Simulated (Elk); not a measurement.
**A series of single points on Au**

System: Au (Im-3m, 1 atom in the cell).
Method: Kohn-Sham DFT of a periodic cell, PBEsol, APW+lo converged, no spin polarisation (Elk 11.2.3 (patched build)).

The 6 runs differ only in the geometry, by an even scaling of the cell at fixed fractional positions. The structure derives from a Materials Project entry.

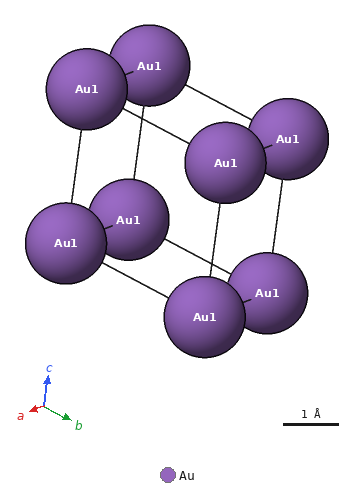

Figure 1. The structure of run 4 (spheres-only view of the cell of the calculation, seen slightly off an axis; atoms are numbered from 1 in the order of the input). An atom can appear more than once, as a periodic image.

### The input (elk.in) of run 4
```
tasks
  0

xctype
  22

rgkmax
  10.0

gmaxvr
  20.0

lmaxapw
  10

lmaxo
  8

nrmtscf
  1.5

nxlo
  2

lorbcnd
  .true.

nempty
  8

epspot
  1e-06

epsengy
  1e-05

maxscl
  120

stype
  3

swidth
  0.001837466

tforce
  .true.

sppath
  './'

avec
  -3.15252542405 3.15252542405 3.15252542405
  3.15252542405 -3.15252542405 3.15252542405
  3.15252542405 3.15252542405 -3.15252542405

atoms
  1
  'Au.in'
  1
  0.0000000000 0.0000000000 0.0000000000   0.000 0.000 0.000

ngridk
  11 11 11
```

### Species file Au.in of run 4
```
 'Au'                                       : spsymb
 'gold'                                     : spname
  -79.0000                                  : spzn
   359048.0562                              : spmass
  0.225018E-06    2.5400    44.0868    700    : rminsp, rmt, rmaxsp, nrmt
  22                                        : nstsp
   1   0   1   2.00000  T                   : nsp, lsp, ksp, occsp, spcore
   2   0   1   2.00000  T
   2   1   1   2.00000  T
   2   1   2   4.00000  T
   3   0   1   2.00000  T
   3   1   1   2.00000  T
   3   1   2   4.00000  T
   3   2   2   4.00000  T
   3   2   3   6.00000  T
   4   0   1   2.00000  T
   4   1   1   2.00000  T
   4   1   2   4.00000  T
   4   2   2   4.00000  T
   4   2   3   6.00000  T
   4   3   3   6.00000  F
   4   3   4   8.00000  F
   5   0   1   2.00000  T
   5   1   1   2.00000  F
   5   1   2   4.00000  F
   5   2   2   4.00000  F
   5   2   3   6.00000  F
   6   0   1   1.00000  F
   1                                        : apword
    0.1500   0  F                           : apwe0, apwdm, apwve
   0                                        : nlx
   7                                        : nlorb
   0   2                                    : lorbl, lorbord
    0.1500   0  F                           : lorbe0, lorbdm, lorbve
    0.1500   1  F
   1   2                                    : lorbl, lorbord
    0.1500   0  F                           : lorbe0, lorbdm, lorbve
    0.1500   1  F
   2   2                                    : lorbl, lorbord
    0.1500   0  F                           : lorbe0, lorbdm, lorbve
    0.1500   1  F
   3   2                                    : lorbl, lorbord
    0.1500   0  F                           : lorbe0, lorbdm, lorbve
    0.1500   1  F
   3   2                                    : lorbl, lorbord
    0.1500   0  F                           : lorbe0, lorbdm, lorbve
   -2.9275   0  T
   1   2                                    : lorbl, lorbord
    0.1500   0  F                           : lorbe0, lorbdm, lorbve
   -2.0422   0  T
   2   2                                    : lorbl, lorbord
    0.1500   0  F                           : lorbe0, lorbdm, lorbve
   -0.2406   0  T
```

Command:
```bash
OMP_NUM_THREADS=2 elk
```

Lattice vectors (Å) and fractional positions of run 4:
```
  -1.668245    1.668245    1.668245
   1.668245   -1.668245    1.668245
   1.668245    1.668245   -1.668245
Au  0.000000  0.000000  0.000000
```

Run 2 has the same physical settings and fractional positions; its lattice vectors (Å) are:
```
  -1.634871    1.634871    1.634871
   1.634871   -1.634871    1.634871
   1.634871    1.634871   -1.634871
```

### Results, with one run withheld

| run | volume per atom (Å³) | free energy per atom, from the lowest run given (meV) |
| --- | --- | --- |
| 1 | 17.115 | 0.00 |
| 2 | 17.479 | ? |
| 3 | 17.843 | 15.97 |
| 4 | 18.571 | 56.15 |
| 5 | 18.935 | 83.37 |
| 6 | 19.299 | 114.49 |

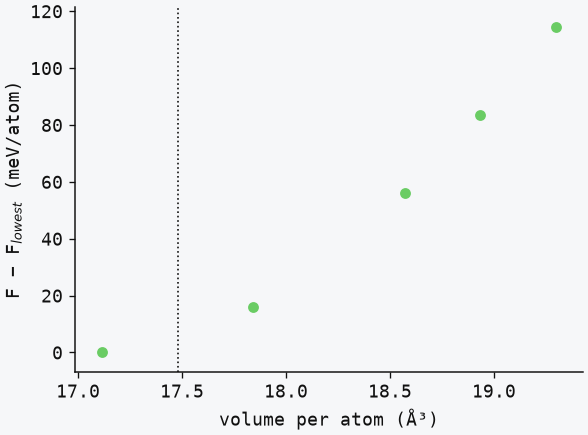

Figure 2. Free energy per atom of the runs given; the dotted line marks run 2.

What should run 2 give?

A cubic polynomial in V^(−2/3) (the Birch–Murnaghan form), fitted to the 5 runs given, misses them by under 0.01 meV per atom. With x = V^(−2/3) − 0.14387 Å⁻², it reads F = 40.274 − 11478 x + 7.8518e+05 x² + 4.5911e+06 x³ (meV per atom). At run 2 it gives 4.51 meV per atom, and the run itself gives 4.54. The fit has no minimum inside this range.

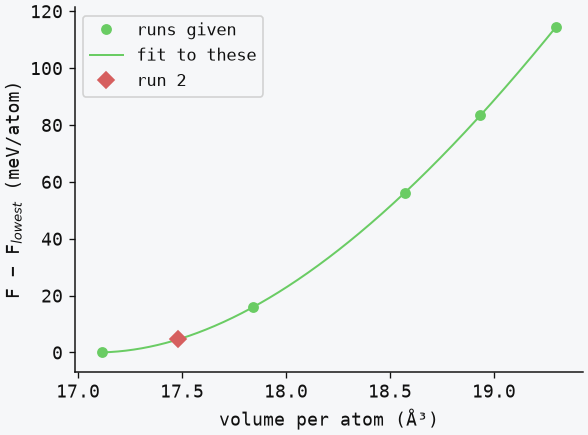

Figure 3. The fit and the withheld run.

### End of the output (run 2)
```
[...]
 exchange                    :     -354.76328724789
 correlation                 :     -5.4467720525877
 electron entropic           :    -0.21159670347545E-03
 total energy                :     -19042.657797293



Charges :
 core                        :    48.00000000
 valence                     :    31.00000000
 interstitial                :    1.459399766
 muffin-tins (core leakage)
  species : 1 (Au)
   atom 1                    :    77.54060023     (  0.3974438830E-03)
 total in muffin-tins        :    77.54060023
 total calculated charge     :    78.99966023
 total charge                :    79.00000000
 error                       :   0.3397720687E-03

┌──────────────────────────────┐
│ Self-consistent loop stopped │
└──────────────────────────────┘

Warning : core states of species 1 leak from the muffin-tin :   0.3974438830E-03

Wrote STATE.OUT

Warning : forces can be off the total's slope at a low rgkmax or by a GGA

Forces :
 species :    1 (Au)
  atom :    1
   Hellmann-Feynman          :     0.00000000   -0.00000000    0.00000000
   IBS                       :     0.00000000    0.00000000   -0.00000000
   total force               :     0.00000000    0.00000000    0.00000000
   total magnitude           :     0.00000000
```

Warnings of the run: core states of species 1 leak from the muffin-tin; forces can be off the total's slope: 2 to 8 per cent in diamond at rgkmax 7 and under, 4e-4 Ha/bohr in iron by PBE: check them with a larger rgkmax. Spin–orbit coupling is left out, which matters for Au.

Timing: 6 timed runs behind this (PBEsol equation of state) took 20 to 25 s of wall time each (median 22 s), on 2 threads of Arm Neoverse V1. The hosts were shared with other jobs, which can slow a run.
